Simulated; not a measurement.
System: SnO (space group P4/nmm).

Calculation: plane-wave DFT, no spin polarisation; energies at scaled volumes of the given cell, shape and fractions fixed, counted from the fit's minimum, third-order Birch-Murnaghan fit. All runs: no spin polarisation.

k mesh 7×7×6; occupations Fermi–Dirac; smearing width 0.05 eV; potentials built-in PAW; wave cutoff 420 eV; density cutoff 1680 eV.

What does the calculation give for the pressure against volume, with one curve for each functional? The cases: PBE + D4; SVWN5.

The fitted equilibrium volumes, smallest first, are SVWN5 17.152, PBE + D4 18.034 Å³/atom. The fitted bulk moduli, smallest first, are PBE + D4 89.1, SVWN5 102.6 GPa. For PBE + D4, the pressure falls from 8.08 GPa at volume 16.70 Å³/atom to −3.52 GPa at 18.84 Å³/atom, and changes sign near 18.04 Å³/atom. For SVWN5, the pressure falls from 2.89 GPa at volume 16.70 Å³/atom to −7.83 GPa at 18.84 Å³/atom, and changes sign near 17.16 Å³/atom.

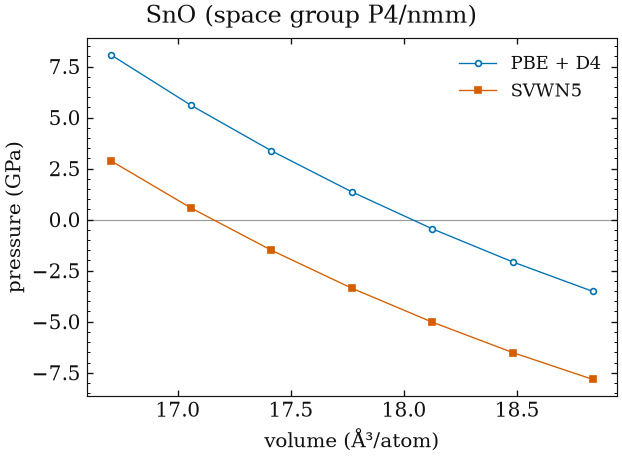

Caveats: shape and atomic fractions are frozen while scaling, which makes layered, chain and framework solids too stiff.

Time and hardware: 16 timed runs behind this (inputs of 4 atoms) took 4.7 to 58 s of wall time each (median 7.1 s), on 2 threads of AMD EPYC (Zen 3) or Intel Xeon at 2.5 GHz (Skylake/Cascade Lake). The hosts were shared, so the times are rough. The program was a development build.
